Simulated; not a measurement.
# CoN: a line through a two-coordinate scan

Aim: follow the energy of CoN (F-43m, No. 216; 2 atoms in the cell) along one coordinate, volume per atom, with the other held at total spin moment of the cell, held fixed = 1.76 μB.

Program: an electronic-structure code. Level of theory: DFT PBE, scalar-relativistic, plane waves, PAW. These are calculated values, not measurements.

56 further runs of the same task are left out: 1 that didn't finish, 55 set aside as unsound or not needed.

### 1 The starting structure

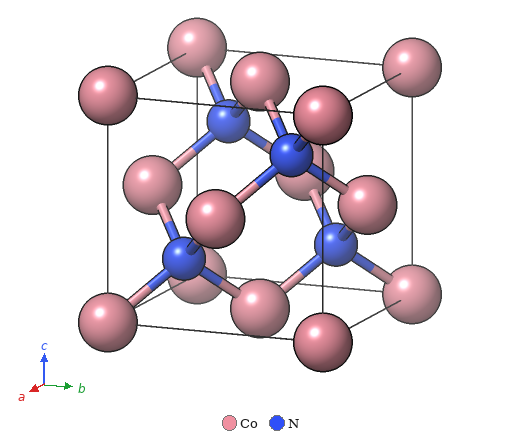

The starting structure, seen slightly off an axis (cobalt pink, nitrogen blue). Atoms on the faces are drawn again on the opposite ones. The cell drawn here is the conventional one.

As a file:

```
CELL_PARAMETERS angstrom
0.00000 2.12390 2.12390
2.12390 0.00000 2.12390
2.12390 2.12390 0.00000
ATOMIC_POSITIONS crystal
Co 0.00000 0.00000 0.00000
N 0.25000 0.25000 0.25000
```

It goes back to an entry of the Materials Project, which need not be the stable form.

This cell was relaxed beforehand with the same method: volume 9.58 Å³/atom, gap on the mesh none (metal).

### 2 The scan

The energy is mapped over volume and a fixed ferromagnetic moment.

The axes are (1) volume per atom: 9 values from 7.86 to 11.30 Å³; (2) total spin moment of the cell, held fixed: 11 values from 0.00 to 2.20 μB.

Nothing else is relaxed (shape and fractional coordinates fixed). Points are written as (first, second).

### 3 Point (7.86 Å³, 1.76 μB)

Input file input.yaml:

```yaml
crystal:
  lattice:
    - [0.0, 1.9879272712, 1.9879272712]
    - [1.9879272712, 0.0, 1.9879272712]
    - [1.9879272712, 1.9879272712, 0.0]
  atoms:
    - { symbol: Co, position: [0.0, 0.0, 0.0], spin: 1.76 }
    - { symbol: "N", position: [0.25, 0.25, 0.25] }
basis:
  ecutwfc: 520.0
kpoints:
  mp_grid: { grid: [20, 20, 20] }
hamiltonian:
  xc: pbe
scf:
  occupations: { method: gaussian, width: 0.15 }
  lower_state_search: "off"
output:
  forces: true
  stress: true
  eigenvalues: true
  populations: true
magnetization:
  spin_polarized: true
  initial_magnetization: 1.76
  spin_locking: { lock_magnetization: hard }
```

Started as:

```sh
$ dft run input.yaml --threads 2 --pin off --max-ram 4096MiB --backend cpu --events-out ev --progress --plain --runs-dir out
```

Output, shortened:

```text
Warning: output.stress: scf.convergence.dr2_threshold = 1e-7 eV (the SCF's general default) is looser than the 2e-10 eV advised for a printed stress (1e-10 eV for each atom of the cell: 2). What an SCF threshold leaves in a stress goes as its square root, and in the free energy as the [...]
Warning: RAYON_NUM_THREADS=2 ignored (pool sized by the plan → 2); use --threads N
[...]
Pseudopotentials: kind: paw
Pseudopotential: Co, paw, valence charge 17, recommended cutoff 420 eV (normal), Co.paw
Pseudopotential: N, paw, valence charge 5, recommended cutoff 420 eV (normal), N.paw
Functional definition: PBE
[...]
Crystal: 2 atoms, lattice volume = 15.712 Å³
Basis set: ecut = 520 eV, 411 PW (Γ), exchange–correlation on 48×48×48 points (8 copies of the dense FFT grid, shifted against one another)
Bands: 16, of which v1, the nominal top of the filled ones, is band 11 counted from 1 (10 counted from 0)
Symmetry: 24 space group operations
Space group: F-43m (ITA 216), of the structure as read, at distance tolerance 2.5e-5 Å
Magnetic group: BNS 216.74 (UNI 1576), of the structure as read, at distance tolerance 2.5e-5 Å
k-points: 256 of 8000 (time reversal used)
[...]
Starting moments: Σ|m| = 1.76 μB on 1 of 2 sites
[...]
SCF iter   1: F=—  HF=-5508.791451 eV  |F-HF|=—  |Δ(HF+E_count)|=         —  Δρ=5.28e-2 (↑5.28e-2 ↓5.06e-2)  dr2=1.12e0  dr2_m=8.07e-2  M=1.760 μB ∫|m|=1.760 μB  β_m=0.30  ethr=3.10e-3  ⟨swp⟩=5.0  Hψ=36442  notcnv=0
[...]
SCF iter   9: F=-5508.492788 eV  HF=-5508.492788 eV  |F-HF|=3.07e-8  |Δ(HF+E_count)|=   6.33e-8  Δρ=1.32e-5 (↑5.07e-6 ↓1.32e-5)  dr2=3.74e-8  dr2_m=2.67e-9  M=1.760 μB ∫|m|=1.760 μB  ethr=4.55e-10  ⟨swp⟩=5.7  Hψ=35332  notcnv=0
[...]
SCF converged after 9 iterations
Stability checked in part: among states of this total moment the steps that led to this state did not find it unstable. No probe was made; neither looks for a lower state of another moment (fixed_total_moment; see scf.lower_state_search)
Magnetization: 1.7600 μB (11.8800 up, 10.1200 down)
Absolute magnetization: 1.7600 μB (∫|ρ↑−ρ↓|, with the PAW one-centre terms)
Spin contamination: 0.0062 ħ² per cell (⟨S²⟩ above its minimum at these occupations)
Per-site moments (μB) at R_I (Å): [(1.234317591331149, 0.7101581510657194), (0.23053199959014584, 0.7101581510657194)]
Free energy (F): -5508.492788 eV
[...]
E sigma→0 (E₀):  -5508.483084 eV
Entropy (-TS):   -0.019409 eV (-9.705 meV/atom)
Fermi energy:    18.481096 (↑ 19.279961, ↓ 17.682231) eV
[...]
--- Forces (eV/Å), atoms counted from 1 ---
  atom   1  Co     0.00000000    -0.00000000    -0.00000000
  atom   2  N      0.00000000     0.00000000     0.00000000
[...]
--- Stress (GPa, compression-positive) ---
       94.512043       0.000000       0.000000
       -0.000000      94.512043      -0.000000
        0.000000      -0.000000      94.512043
  P = ⅓ Tr σ = 94.5120 GPa (945.120 kbar)
--- Band table (eV; the first three rows and the last of 512) ---
  k-point 0 ↑: bands = ["-78.6984", "-41.9619", "-41.9619", "-41.9619", "-0.6703", "10.6633", "10.6633", "10.6633", "15.3020", "15.3020", "21.9203", "21.9203", "21.9203", "22.9759", "35.3302", "35.3302"]
[...]
--- Löwdin populations: 2 sites ---
  site symbol       q [e]    m [muB]
     0     Co     16.0940     1.2603
     1      N      5.7573     0.4634
  spilling = 0.006755 (of n_electrons = 22.000000)
```

Wall time 15 s (2 threads of Arm Neoverse V1, shared host); peak memory 0.46 GiB.

### 4 Point (8.29 Å³, 1.76 μB)

input.yaml: that of step 3 with these lines changed.

```diff
@@ -2,5 +2,5 @@
   lattice:
-    - [0.0, 1.9879272712, 1.9879272712]
-    - [1.9879272712, 0.0, 1.9879272712]
-    - [1.9879272712, 1.9879272712, 0.0]
+    - [0.0, 2.0236362306, 2.0236362306]
+    - [2.0236362306, 0.0, 2.0236362306]
+    - [2.0236362306, 2.0236362306, 0.0]
   atoms:
```

Started as:

```sh
$ dft run input.yaml --threads 2 --pin off --max-ram 4096MiB --backend cpu --events-out ev --progress --plain --runs-dir out
```

Output, shortened:

```text
Warning: output.stress: scf.convergence.dr2_threshold = 1e-7 eV (the SCF's general default) is looser than the 2e-10 eV advised for a printed stress (1e-10 eV for each atom of the cell: 2). What an SCF threshold leaves in a stress goes as its square root, and in the free energy as the [...]
Warning: RAYON_NUM_THREADS=2 ignored (pool sized by the plan → 2); use --threads N
[...]
[... 4 set-up lines as earlier in the session ...]
[...]
Crystal: 2 atoms, lattice volume = 16.574 Å³
Basis set: ecut = 520 eV, 459 PW (Γ), exchange–correlation on 48×48×48 points (8 copies of the dense FFT grid, shifted against one another)
Bands: 16, of which v1, the nominal top of the filled ones, is band 11 counted from 1 (10 counted from 0)
[... 2 set-up lines as earlier in the session ...]
[...]
Spin contamination: 0.0074 ħ² per cell (⟨S²⟩ above its minimum at these occupations)
Per-site moments (μB) at R_I (Å): [(1.2599419917608006, 0.7229146582837511), (0.21953777472975344, 0.7229146582837511)]
Free energy (F): -5508.920703 eV
[...]
E sigma→0 (E₀):  -5508.910646 eV
Entropy (-TS):   -0.020114 eV (-10.057 meV/atom)
Fermi energy:    17.212560 (↑ 17.923582, ↓ 16.501538) eV
[...]
--- Forces (eV/Å), atoms counted from 1 ---
  atom   1  Co     0.00000000    -0.00000000     0.00000000
  atom   2  N      0.00000000     0.00000000    -0.00000000
[...]
--- Stress (GPa, compression-positive) ---
       65.747836       0.000000       0.000000
        0.000000      65.747836      -0.000000
        0.000000      -0.000000      65.747836
  P = ⅓ Tr σ = 65.7478 GPa (657.478 kbar)
--- Band table (eV; the first three rows and the last of 512) ---
  k-point 0 ↑: bands = ["-79.8200", "-43.0792", "-43.0792", "-43.0792", "-1.3857", "9.8541", "9.8541", "9.8541", "14.2195", "14.2195", "20.4284", "20.4284", "20.4284", "21.4793", "33.6463", "33.6463"]
[...]
--- Löwdin populations: 2 sites ---
  site symbol       q [e]    m [muB]
     0     Co     16.0829     1.2869
     1      N      5.7713     0.4387
  spilling = 0.006629 (of n_electrons = 22.000000)
```

Run time: 16 s. Hardware: 2 threads of Arm Neoverse V1, shared host; peak memory 0.47 GiB.

### 5 The run at (9.15 Å³, 1.76 μB)

input.yaml: that of step 4 with these lines changed.

```diff
@@ -2,5 +2,5 @@
   lattice:
-    - [0.0, 2.0236362306, 2.0236362306]
-    - [2.0236362306, 0.0, 2.0236362306]
-    - [2.0236362306, 2.0236362306, 0.0]
+    - [0.0, 2.0915762321, 2.0915762321]
+    - [2.0915762321, 0.0, 2.0915762321]
+    - [2.0915762321, 2.0915762321, 0.0]
   atoms:
```

Started as:

```sh
$ dft run input.yaml --threads 2 --pin off --max-ram 4096MiB --backend cpu --events-out ev --progress --plain --runs-dir out
```

Output, shortened:

```text
[...]
SCF converged after 9 iterations
Stability checked in part: among states of this total moment the steps that led to this state did not find it unstable. No probe was made; neither looks for a lower state of another moment (fixed_total_moment; see scf.lower_state_search)
Magnetization: 1.7600 μB (11.8800 up, 10.1200 down)
Absolute magnetization: 1.7600 μB (∫|ρ↑−ρ↓|, with the PAW one-centre terms)
Spin contamination: 0.0106 ħ² per cell (⟨S²⟩ above its minimum at these occupations)
Per-site moments (μB) at R_I (Å): [(1.3084086748104689, 0.747185237267014), (0.1974932381318975, 0.747185237267014)]
Free energy (F): -5509.394867 eV
[...]
E sigma→0 (E₀):  -5509.384242 eV
Entropy (-TS):   -0.021249 eV (-10.625 meV/atom)
Fermi energy:    15.025141 (↑ 15.586794, ↓ 14.463487) eV
[...]
--- Forces (eV/Å), atoms counted from 1 ---
  atom   1  Co     0.00000000    -0.00000000    -0.00000000
  atom   2  N     -0.00000000     0.00000000     0.00000000
[...]
--- Stress (GPa, compression-positive) ---
       25.512693       0.000000       0.000000
       -0.000000      25.512693      -0.000000
        0.000000      -0.000000      25.512693
  P = ⅓ Tr σ = 25.5127 GPa (255.127 kbar)
--- Band table (eV; the first three rows and the last of 512) ---
  k-point 0 ↑: bands = ["-81.7684", "-45.0203", "-45.0203", "-45.0203", "-2.6044", "8.4469", "8.4469", "8.4469", "12.3385", "12.3385", "17.8535", "17.8535", "17.8535", "18.8729", "30.7000", "30.7000"]
[...]
--- Löwdin populations: 2 sites ---
  site symbol       q [e]    m [muB]
     0     Co     16.0648     1.3373
     1      N      5.7945     0.3915
  spilling = 0.006394 (of n_electrons = 22.000000)
```

Run time: 16 s. Hardware: 2 threads of Arm Neoverse V1, shared host; peak memory 0.48 GiB.

### 6 Point (9.58 Å³, 1.76 μB)

input.yaml: that of step 5 with these lines changed.

```diff
@@ -2,5 +2,5 @@
   lattice:
-    - [0.0, 2.0915762321, 2.0915762321]
-    - [2.0915762321, 0.0, 2.0915762321]
-    - [2.0915762321, 2.0915762321, 0.0]
+    - [0.0, 2.1238958412, 2.1238958412]
+    - [2.1238958412, 0.0, 2.1238958412]
+    - [2.1238958412, 2.1238958412, 0.0]
   atoms:
```

Started as:

```sh
$ dft run input.yaml --threads 2 --pin off --max-ram 4096MiB --backend cpu --events-out ev --progress --plain --runs-dir out
```

Output, shortened:

```text
Warning: output.stress: scf.convergence.dr2_threshold = 1e-7 eV (the SCF's general default) is looser than the 2e-10 eV advised for a printed stress (1e-10 eV for each atom of the cell: 2). What an SCF threshold leaves in a stress goes as its square root, and in the free energy as the [...]
Warning: RAYON_NUM_THREADS=2 ignored (pool sized by the plan → 2); use --threads N
[...]
[... 4 set-up lines as earlier in the session ...]
[...]
Crystal: 2 atoms, lattice volume = 19.162 Å³
Basis set: ecut = 520 eV, 531 PW (Γ), exchange–correlation on 48×48×48 points (8 copies of the dense FFT grid, shifted against one another)
Bands: 16, of which v1, the nominal top of the filled ones, is band 11 counted from 1 (10 counted from 0)
[... 1 set-up line as earlier in the session ...]
Space group: F-43m (ITA 216), of the structure as read, at distance tolerance 2.7e-5 Å
[...]
Spin contamination: 0.0126 ħ² per cell (⟨S²⟩ above its minimum at these occupations)
Per-site moments (μB) at R_I (Å): [(1.3314780466309994, 0.7587309483069195), (0.18628327662691838, 0.7587309483069195)]
Free energy (F): -5509.493142 eV
[...]
E sigma→0 (E₀):  -5509.482283 eV
Entropy (-TS):   -0.021718 eV (-10.859 meV/atom)
Fermi energy:    14.078637 (↑ 14.576609, ↓ 13.580665) eV
[...]
--- Forces (eV/Å), atoms counted from 1 ---
  atom   1  Co     0.00000000    -0.00000000     0.00000000
  atom   2  N     -0.00000000     0.00000000     0.00000000
[...]
--- Stress (GPa, compression-positive) ---
       11.591683      -0.000000       0.000000
        0.000000      11.591683      -0.000000
        0.000000      -0.000000      11.591683
  P = ⅓ Tr σ = 11.5917 GPa (115.917 kbar)
--- Band table (eV; the first three rows and the last of 512) ---
  k-point 0 ↑: bands = ["-82.6169", "-45.8663", "-45.8663", "-45.8663", "-3.1266", "7.8329", "7.8329", "7.8329", "11.5190", "11.5190", "16.7389", "16.7389", "16.7389", "17.7347", "29.4072", "29.4072"]
[...]
--- Löwdin populations: 2 sites ---
  site symbol       q [e]    m [muB]
     0     Co     16.0577     1.3615
     1      N      5.8040     0.3687
  spilling = 0.006287 (of n_electrons = 22.000000)
```

Wall time 17 s (2 threads of Arm Neoverse V1, shared host); peak memory 0.49 GiB.

### 7 Grid point (10.44 Å³, 1.76 μB)

input.yaml: that of step 6 with these lines changed.

```diff
@@ -2,5 +2,5 @@
   lattice:
-    - [0.0, 2.1238958412, 2.1238958412]
-    - [2.1238958412, 0.0, 2.1238958412]
-    - [2.1238958412, 2.1238958412, 0.0]
+    - [0.0, 2.1857899561, 2.1857899561]
+    - [2.1857899561, 0.0, 2.1857899561]
+    - [2.1857899561, 2.1857899561, 0.0]
   atoms:
```

Started as:

```sh
$ dft run input.yaml --threads 2 --pin off --max-ram 4096MiB --backend cpu --events-out ev --progress --plain --runs-dir out
```

Output, shortened:

```text
[...]
SCF converged after 10 iterations
Stability checked in part: among states of this total moment the steps that led to this state did not find it unstable. No probe was made; neither looks for a lower state of another moment (fixed_total_moment; see scf.lower_state_search)
Magnetization: 1.7600 μB (11.8800 up, 10.1200 down)
Absolute magnetization: 1.7600 μB (∫|ρ↑−ρ↓|, with the PAW one-centre terms)
Spin contamination: 0.0174 ħ² per cell (⟨S²⟩ above its minimum at these occupations)
Per-site moments (μB) at R_I (Å): [(1.3761916404457288, 0.7808417220942825), (0.1629300704583059, 0.7808417220942825)]
Free energy (F): -5509.503757 eV
[...]
E sigma→0 (E₀):  -5509.492462 eV
Entropy (-TS):   -0.022589 eV (-11.294 meV/atom)
Fermi energy:    12.416802 (↑ 12.804479, ↓ 12.029126) eV
[...]
--- Forces (eV/Å), atoms counted from 1 ---
  atom   1  Co     0.00000000    -0.00000000    -0.00000000
  atom   2  N     -0.00000000     0.00000000     0.00000000
[...]
--- Stress (GPa, compression-positive) ---
       -8.068636       0.000000       0.000000
        0.000000      -8.068636      -0.000000
        0.000000      -0.000000      -8.068636
  P = ⅓ Tr σ = -8.0686 GPa (-80.686 kbar)
--- Band table (eV; the first three rows and the last of 512) ---
  k-point 0 ↑: bands = ["-84.1151", "-47.3609", "-47.3609", "-47.3609", "-4.0371", "6.7462", "6.7462", "6.7462", "10.0715", "10.0715", "14.7820", "14.7820", "14.7820", "15.7207", "27.1082", "27.1082"]
[...]
--- Löwdin populations: 2 sites ---
  site symbol       q [e]    m [muB]
     0     Co     16.0466     1.4089
     1      N      5.8194     0.3237
  spilling = 0.006091 (of n_electrons = 22.000000)
```

Wall time 17 s (2 threads of Arm Neoverse V1, shared host); peak memory 0.51 GiB.

### 8 Point (10.87 Å³, 1.76 μB)

input.yaml: that of step 7 with these lines changed.

```diff
@@ -2,5 +2,5 @@
   lattice:
-    - [0.0, 2.1857899561, 2.1857899561]
-    - [2.1857899561, 0.0, 2.1857899561]
-    - [2.1857899561, 2.1857899561, 0.0]
+    - [0.0, 2.2154559, 2.2154559]
+    - [2.2154559, 0.0, 2.2154559]
+    - [2.2154559, 2.2154559, 0.0]
   atoms:
```

Started as:

```sh
$ dft run input.yaml --threads 2 --pin off --max-ram 4096MiB --backend cpu --events-out ev --progress --plain --runs-dir out
```

Output, shortened:

```text
[...]
SCF converged after 11 iterations
Stability checked in part: among states of this total moment the steps that led to this state did not find it unstable. No probe was made; neither looks for a lower state of another moment (fixed_total_moment; see scf.lower_state_search)
Magnetization: 1.7600 μB (11.8800 up, 10.1200 down)
Absolute magnetization: 1.7600 μB (∫|ρ↑−ρ↓|, with the PAW one-centre terms)
Spin contamination: 0.0204 ħ² per cell (⟨S²⟩ above its minimum at these occupations)
Per-site moments (μB) at R_I (Å): [(1.3981148733673898, 0.7914394497751981), (0.15060480169036722, 0.7914394497751981)]
Free energy (F): -5509.441272 eV
[...]
E sigma→0 (E₀):  -5509.429767 eV
Entropy (-TS):   -0.023009 eV (-11.504 meV/atom)
Fermi energy:    11.684589 (↑ 12.024269, ↓ 11.344909) eV
[...]
--- Forces (eV/Å), atoms counted from 1 ---
  atom   1  Co     0.00000000    -0.00000000     0.00000000
  atom   2  N     -0.00000000     0.00000000    -0.00000000
[...]
--- Stress (GPa, compression-positive) ---
      -14.886446      -0.000000       0.000000
       -0.000000     -14.886446      -0.000000
        0.000000      -0.000000     -14.886446
  P = ⅓ Tr σ = -14.8864 GPa (-148.864 kbar)
--- Band table (eV; the first three rows and the last of 512) ---
  k-point 0 ↑: bands = ["-84.7790", "-48.0237", "-48.0237", "-48.0237", "-4.4360", "6.2634", "6.2634", "6.2634", "9.4300", "9.4300", "13.9201", "13.9201", "13.9201", "14.8269", "26.0825", "26.0825"]
[...]
--- Löwdin populations: 2 sites ---
  site symbol       q [e]    m [muB]
     0     Co     16.0424     1.4324
     1      N      5.8255     0.3013
  spilling = 0.006001 (of n_electrons = 22.000000)
```

Wall time 17 s (2 threads of Arm Neoverse V1, shared host); peak memory 0.52 GiB.

### 9 Point (11.30 Å³, 1.76 μB)

input.yaml: that of step 8 with these lines changed.

```diff
@@ -2,5 +2,5 @@
   lattice:
-    - [0.0, 2.2154559, 2.2154559]
-    - [2.2154559, 0.0, 2.2154559]
-    - [2.2154559, 2.2154559, 0.0]
+    - [0.0, 2.2443479537, 2.2443479537]
+    - [2.2443479537, 0.0, 2.2443479537]
+    - [2.2443479537, 2.2443479537, 0.0]
   atoms:
```

Started as:

```sh
$ dft run input.yaml --threads 2 --pin off --max-ram 4096MiB --backend cpu --events-out ev --progress --plain --runs-dir out
```

Output, shortened:

```text
[...]
SCF converged after 10 iterations
Stability checked in part: among states of this total moment the steps that led to this state did not find it unstable. No probe was made; neither looks for a lower state of another moment (fixed_total_moment; see scf.lower_state_search)
Magnetization: 1.7600 μB (11.8800 up, 10.1200 down)
Absolute magnetization: 1.7600 μB (∫|ρ↑−ρ↓|, with the PAW one-centre terms)
Spin contamination: 0.0238 ħ² per cell (⟨S²⟩ above its minimum at these occupations)
Per-site moments (μB) at R_I (Å): [(1.4199556975037892, 0.8017607164197763), (0.13771193815486302, 0.8017607164197763)]
Free energy (F): -5509.346214 eV
[...]
E sigma→0 (E₀):  -5509.334512 eV
Entropy (-TS):   -0.023404 eV (-11.702 meV/atom)
Fermi energy:    11.008500 (↑ 11.304138, ↓ 10.712862) eV
[...]
--- Forces (eV/Å), atoms counted from 1 ---
  atom   1  Co     0.00000000    -0.00000000    -0.00000000
  atom   2  N     -0.00000000    -0.00000000     0.00000000
[...]
--- Stress (GPa, compression-positive) ---
      -20.232089       0.000000       0.000000
        0.000000     -20.232089      -0.000000
        0.000000      -0.000000     -20.232089
  P = ⅓ Tr σ = -20.2321 GPa (-202.321 kbar)
--- Band table (eV; the first three rows and the last of 512) ---
  k-point 0 ↑: bands = ["-85.3940", "-48.6380", "-48.6380", "-48.6380", "-4.8037", "5.8150", "5.8150", "5.8150", "8.8357", "8.8357", "13.1243", "13.1243", "13.1243", "13.9980", "25.1277", "25.1277"]
[...]
--- Löwdin populations: 2 sites ---
  site symbol       q [e]    m [muB]
     0     Co     16.0390     1.4560
     1      N      5.8308     0.2786
  spilling = 0.005916 (of n_electrons = 22.000000)
```

It took 18 s on 2 threads of Arm Neoverse V1, shared host; peak memory 0.52 GiB.

### 10 The line in numbers

| volume per atom (Å³) | step | energy (meV/atom) | pressure (GPa) |
| --- | --- | --- | --- |
| 7.86 | 3 | 516 | 95 |
| 8.29 | 4 | 302 | 66 |
| 8.72 | – | 157 | 43 |
| 9.15 | 5 | 65 | 26 |
| 9.58 | 6 | 16 | 12 |
| 10.01 | – | 0 | 1 |
| 10.44 | 7 | 11 | −8 |
| 10.87 | 8 | 42 | −15 |
| 11.30 | 9 | 89 | −20 |

Energies count from the lowest point of the line. Rows without a step come from runs not printed here or follow by symmetry.

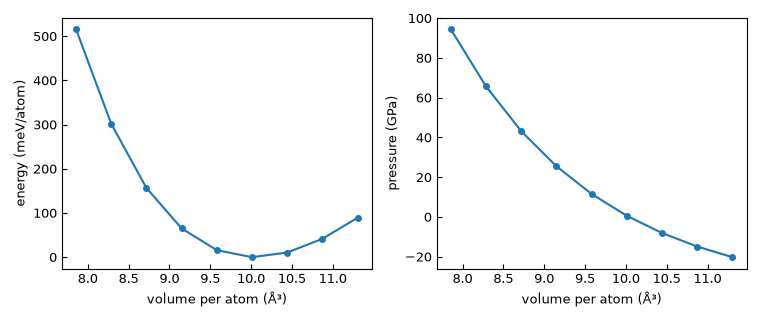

Energy and pressure along the line.

**Reading.** The lowest point of the line is at 10.01 Å³. A parabola through the lowest point and its two neighbours puts the minimum at 10.055 Å³, with a curvature of about 140 meV/atom per (Å³)². The well is lopsided: two grid steps out, the energy rises by 65 meV/atom towards smaller values and 42 meV/atom towards larger ones. The highest point computed, at 7.86 Å³, lies 516 meV/atom above the lowest. This is one cut through a surface in two coordinates; the map's lowest point lies off it.
